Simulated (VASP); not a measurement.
# Energy of Ga along an even scaling of the cell

System: Ga (2 atoms in the cell).
Method: Kohn-Sham DFT of a periodic cell, PBE, VASP PAW PBE potentials, recommended, no spin polarisation (VASP 6.6.1).

The 7 runs differ only in the geometry, by an even scaling of the cell at fixed fractional positions. The structure derives from an entry of the Crystallography Open Database.

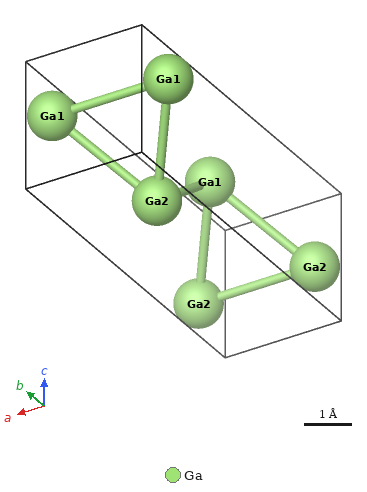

Figure 1. The structure of run 4 (ball-and-stick view of the cell 2 times as large as that of the calculation, set on its symmetry axes, seen at an oblique angle; atoms are numbered from 1 in the order of the input).

### INCAR of run 4
```
SYSTEM = Ga
PREC = Accurate ; ENCUT = 520
EDIFF = 1E-7 ; ISMEAR = -1
SIGMA = 0.05 ; LREAL = .False.
LASPH = .True. ; NELM = 60
ALGO = Normal ; ISIF = 2
LWAVE = .False. ; LCHARG = .True.
GGA = PE ; LELF = .True.
LVHAR = .True. ; NBANDS = 20
```

### KPOINTS of run 4
```
Automatic mesh
0
Gamma
  10 10 8
  0 0 0
```

### POSCAR of run 4
```
Ga
1.0
    1.4500000000     -4.0650000000      0.0000000000
    1.4500000000      4.0650000000      0.0000000000
    0.0000000000      0.0000000000      3.1700000000
Ga
2
Direct
    0.1330000000      0.8670000000      0.7500000000
    0.8670000000      0.1330000000      0.2500000000
```

Command:
```bash
cat potpaw_PBE.64/Ga_d/POTCAR > POTCAR
mpirun -np 1 vasp_std > vasp.out
```

Run 5 has the same physical settings and fractional positions; its lattice vectors (Å) are:
```
   1.459603   -4.091921    0.000000
   1.459603    4.091921    0.000000
   0.000000    0.000000    3.190994
```

### Results, with one run withheld

```csv
run,volume per atom (Å³),"free energy per atom, from the lowest run given (meV)",pressure (GPa)
1,17.564,26.82,5.65
2,17.937,15.42,4.13
3,18.311,7.38,2.76
4,18.685,2.35,1.55
5,19.058,?,?
6,19.432,0.00,−0.48
7,19.806,2.08,−1.32
```

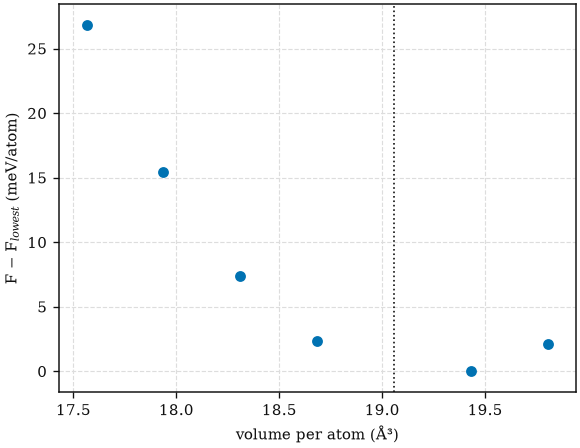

Figure 2. Free energy per atom of the runs given; the dotted line marks run 5.

What should run 5 give?

A cubic polynomial in V^(−2/3) (the Birch–Murnaghan form), fitted to the 6 runs given, misses them by under 0.01 meV per atom. With x = V^(−2/3) − 0.14248 Å⁻², it reads F = 3.3213 + 2248.7 x + 3.5604e+05 x² + 1.5551e+06 x³ (meV per atom). At run 5 it gives 0.00 meV per atom, and the run itself gives −0.01. The slope of the fit gives a pressure −dF/dV of 0.49 GPa there, and the run prints 0.47 GPa. The fit has its minimum at 19.244 Å³ per atom, where V d²F/dV² gives 48.9 GPa. Cell shape and fractional positions are held, so this is the stiffness under even scaling; the relaxed bulk modulus wasn't computed.

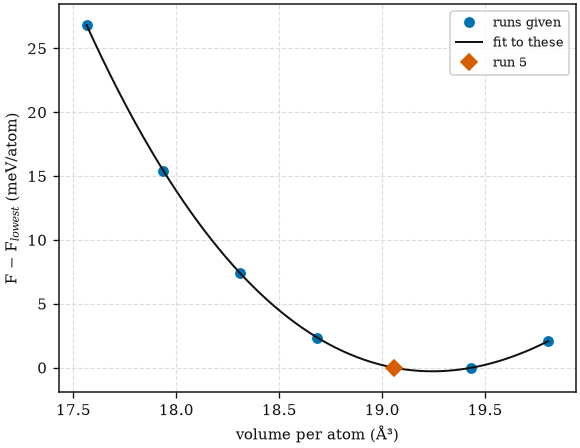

Figure 3. The fit and the withheld run.

### OSZICAR and lines of OUTCAR (run 5)
```
N       E                     dE             d eps       ncg     rms          rms(c)
DAV:   1     0.131326327635E+03    0.13133E+03   -0.13321E+04  6560   0.246E+03
DAV:   2     0.561799446525E+01   -0.12571E+03   -0.12247E+03  6360   0.383E+02
DAV:   3    -0.566895985078E+01   -0.11287E+02   -0.11227E+02  7008   0.941E+01
DAV:   4    -0.583941651565E+01   -0.17046E+00   -0.17036E+00  7200   0.128E+01
DAV:   5    -0.584225652069E+01   -0.28400E-02   -0.28399E-02  7004   0.161E+00    0.136E+00
DAV:   6    -0.580057385149E+01    0.41683E-01   -0.81968E-02  8340   0.469E+00    0.710E-01
DAV:   7    -0.579203486867E+01    0.85390E-02   -0.17024E-02  8948   0.180E+00    0.193E-01
DAV:   8    -0.579114745795E+01    0.88741E-03   -0.22496E-03  6664   0.652E-01    0.190E-02
DAV:   9    -0.579116771720E+01   -0.20259E-04   -0.10828E-04  7536   0.109E-01    0.703E-03
DAV:  10    -0.579116797750E+01   -0.26030E-06   -0.59746E-06  7148   0.289E-02    0.118E-03
DAV:  11    -0.579116775284E+01    0.22466E-06   -0.48870E-07  7084   0.938E-03    0.588E-04
DAV:  12    -0.579116772495E+01    0.27889E-07   -0.50226E-08  3728   0.309E-03
   1 F= -.57911677E+01 E0= -.57895200E+01  d E =-.329549E-02
[... from OUTCAR:]
  free energy    TOTEN  =        -5.79116772 eV
  energy without entropy =       -5.78787224  energy(sigma->0) =       -5.78951998
 E-fermi :   5.3964     XC(G=0): -10.9200     alpha+bet :-11.5082
  free  energy   TOTEN  =        -5.7911677250 eV
  energy  without entropy=       -5.7878722364  energy(sigma->0) =       -5.78951998
```

Wall-clock times with 2 atoms in the input: PBE single point, 67 s; PBE equation of state (6 runs), 65 to 96 s each. They ran on one MPI rank of Intel Xeon Platinum 8488C (Sapphire Rapids). The times give a sense of scale, and aren't a controlled comparison. The hosts were shared, so the times are rough.
